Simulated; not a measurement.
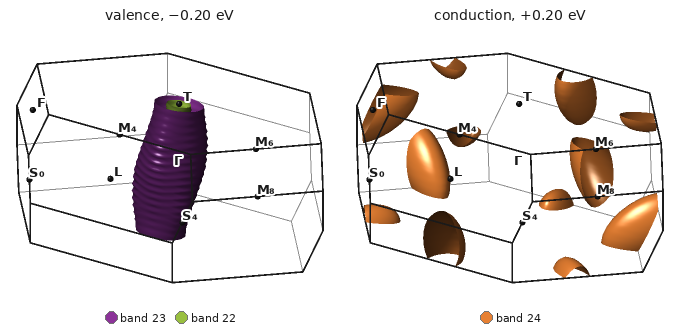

KLuS2 in space group R-3m: constant-energy surfaces at both band edges (energies from each edge).

All numbers here come from DFT PBE, scalar-relativistic, plane waves, PAW; levels and slopes on a dense k mesh at the converged density. No spin polarisation. k mesh for the levels: 18×18×18. Unrelaxed database geometry.

Masses come from a second pass at points close to the extrema; at the energies drawn a band may no longer be parabolic.

Is the gap direct or indirect, and how large does the calculation make it?

The gap is indirect, 2.29 eV at this level of theory (semilocal functionals give gaps that are too small, and can reorder valleys that lie close).

Give the valleys and their effective masses.

Valence band (extrema up to 0.20 eV from the edge): one maximum at Γ, two bands meeting there, with masses of 0.23 and 0.83 mₑ along x, 0.23 and 0.83 mₑ along y and 2.61 mₑ along z. Band 23 forms the valence edge; band 22 meets it there. The surfaces also take in T, where this band lies 0.11 eV below its edge, so they needn't be separate pockets.
Conduction band (extrema up to 0.20 eV from the edge): three equivalent minima at F, principal masses 0.29, 0.54 and 1.86 mₑ. Band 24 forms the conduction edge.

Where one band's surface lies inside another's, the outer one hides all or part of it.

Spin-orbit coupling, left out here, can change the gap, its kind, the place of the band edges and the masses, since the compound holds Lu. The mesh is coarse (steps of 0.10 Å⁻¹).

The run (self-consistency and the dense mesh) took 95 s on 1 thread of Arm Neoverse V2, on a shared host, peak memory 0.95 GiB.
